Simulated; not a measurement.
## Mending a single-point calculation on Ge

System: Ge (Cmmm, 1 atom in the cell).
Method of run A: DFT, PBE, plane waves, PAW, Ueff = 30 eV on Ge f.

The structure derives from a Materials Project entry. Text and figures count atoms from 1; the logs count them from 0 in places.

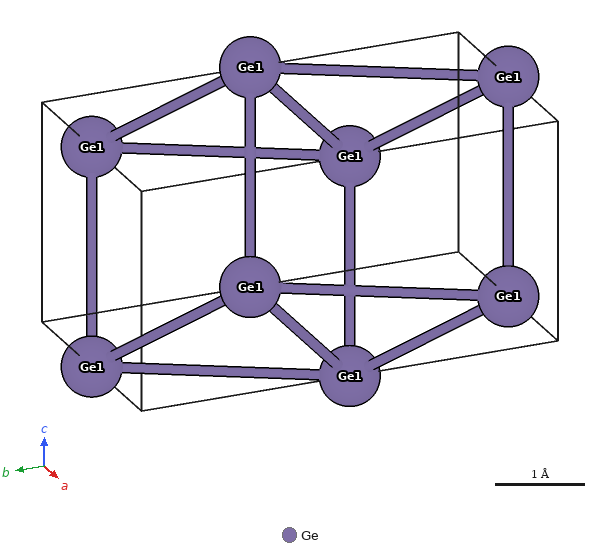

**Figure 1.** The input geometry (ball-and-stick view of the cell 2 times as large as that of the calculation, set on its symmetry axes, seen at an oblique angle; atoms are numbered from 1 in the order of the input). Near neighbours in the crystal (not all of them lie inside the picture): Ge has 8 Ge at 2.69 to 2.92 Å.

Input file, run A:
```yaml
crystal:
  lattice:
    - [1.4085596751, -2.5592452137, 0.0]
    - [1.4085596751, 2.5592452137, 0.0]
    - [0.0, 0.0, 2.6877131855]
  atoms:
    - { symbol: Ge, position: [0.5, 0.5, 0.0] }
basis:
  ecutwfc: 420
kpoints:
  mp_grid: { grid: [14, 14, 12] }
hamiltonian:
  xc: pbe
  hubbard: { sites: [{ species: Ge, l: f, u_eff: 30.0 }] }
scf:
  occupations: { method: gaussian, width: 0.15 }
  max_iter: 80
output:
  forces: true
  eigenvalues: true
  stress: true
```

Launched with:
```bash
dft run input.yaml --threads 1 --pin off --max-ram 2560MiB --backend cpu --events-out ev --progress --plain --runs-dir out
```

Hardware: 1 thread of Arm Neoverse V2, 24 GiB of memory available, shared host.

Output (run A):
```
Error: inconsistent input (hamiltonian.hubbard.sites[].l, hamiltonian.hubbard.sites[].shell): the file of Ge doesn't list 4f, and it can't be added: PBE doesn't bind the shell 4f of the free atom, whose level lies at +1.07 eV. Type an atom or ion with it (hamiltonian.pseudopotentials.projection_atoms), take another file or name another shell
```

### What went wrong, and how is the input to be mended?

The input was spoiled on purpose: a U on a shell that isn't there (`hamiltonian.hubbard`). The program refused the input: “inconsistent input (hamiltonian.hubbard.sites[].l, hamiltonian.hubbard.sites[].shell): the file of Ge doesn't list 4f, and it can't be added: PBE doesn't bind the shell 4f of the free atom, whose level lies at +1.07 eV …”

A run of the same system that converges differs from this input as follows (lines with − go, lines with + come):
```diff
-  hubbard: { sites: [{ species: Ge, l: f, u_eff: 30.0 }] }
-  max_iter: 80
```

Output, shortened to warnings, some set-up lines, iterations and results (run B):
```
Basis set: ecut = 420 eV, 393 PW (Γ), exchange–correlation on 40×40×36 points (8 copies of the dense FFT grid, shifted against one another)
Symmetry: 8 space group operations
k-points: 399 of 2352
Initial density: superposition of atomic densities (neutral atoms: chi_scale 0, normalization atom), corrected by the library's trained network
[...]
SCF iter   1: F=—  HF=-4294.738724 eV  |F-HF|=—  |Δ(HF+E_count)|=         —  Δρ=9.37e-4  dr2=1.12e-4  ethr=1.77e-3  ⟨swp⟩=5.0  Hψ=24458  notcnv=0
SCF iter   2: F=—  HF=-4294.738576 eV  |F-HF|=—  |Δ(HF+E_count)|=   1.48e-4  Δρ=6.86e-4  dr2=6.26e-5  ethr=7.99e-7  ⟨swp⟩=2.6  Hψ=9939  notcnv=0
SCF iter   3: F=—  HF=-4294.738599 eV  |F-HF|=—  |Δ(HF+E_count)|=   2.31e-5  Δρ=2.13e-4  dr2=6.18e-6  ethr=4.47e-7  ⟨swp⟩=2.0  Hψ=7145  notcnv=0
SCF iter   4: F=—  HF=-4294.738593 eV  |F-HF|=—  |Δ(HF+E_count)|=   5.84e-6  Δρ=8.60e-5  dr2=8.39e-7  ethr=4.41e-8  ⟨swp⟩=2.0  Hψ=7053  notcnv=0
SCF iter   5: F=-4294.738592 eV  HF=-4294.738592 eV  |F-HF|=4.99e-9  |Δ(HF+E_count)|=   7.37e-7  Δρ=9.60e-6  dr2=6.84e-9  ethr=5.99e-9  ⟨swp⟩=2.0  Hψ=7142  notcnv=0
SCF iter   6: F=-4294.738592 eV  HF=-4294.738592 eV  |F-HF|=3.86e-9  |Δ(HF+E_count)|=   8.21e-9  Δρ=3.59e-6  dr2=1.85e-9  ethr=4.89e-11  ⟨swp⟩=2.0  Hψ=13998  notcnv=0
SCF 1 converged in 6 iterations: F = -4294.738592 eV  dr2 = 1.85e-9
SCF converged after 6 iterations
Free energy (F): -4294.738592 eV
Harris-Foulkes:  -4294.738592 eV  (|F-HF|=3.86e-9)
Internal energy: -4294.733109 eV  (E = F + TS)
E sigma→0 (E₀):  -4294.735851 eV
Entropy (-TS):   -0.005483 eV (-5.483 meV/atom)
Fermi energy:    10.532470 eV
--- Per-component energies (eV) ---
  E_band       = -119.532710
  E_kinetic    = 110.336520
  E_local      = -2178.062747  (includes V_loc(G=0)·N_el)
  E_nonlocal   = 415.993043
  E_hartree    = 952.366710
  E_xc         = -75.496107
  E_vxc        = -64.436244  (∫ρ·V_xc dr)
  E_paw        = -2017.257248  (= ΣΔE_a)
  E_vpaw       = -308.099580  (= ΣTr[D̂ρ^β])
  E_aug_tail   = 0.000299  (compensation charges beyond the density's cutoff)
  E_ewald      = -1502.613578
  E_smearing   = -0.005483  (= −TS)
  E_closure    = -0.000000  (closes the sum)
  Σ components = -4294.738592   (vs F -4294.738592, Δ=0.00e0)
--- Forces (eV/Å), atoms counted from 1 ---
  atom   1  Ge     0.00000000     0.00000000     0.00000000
  max |Σ_I F_I| component: 3.16e-30 eV/Å
--- Stress (GPa, compression-positive) ---
        2.140735      -0.000000       0.000000
       -0.000000      -1.049268      -0.000000
        0.000000      -0.000000      -0.862686
  P = ⅓ Tr σ = 0.0763 GPa (0.763 kbar)
```

The two runs side by side:

```csv
quantity,run A,run B
outcome,refused,converged
free energy per atom (eV),–,−4294.7386
gap on the mesh (eV),–,0.00
pressure (GPa),–,0.08
volume per atom (Å³),–,19.38
largest force (eV/Å),–,0.000
SCF iterations,–,6
irreducible k-points,–,399
plane waves at Γ,–,393
```
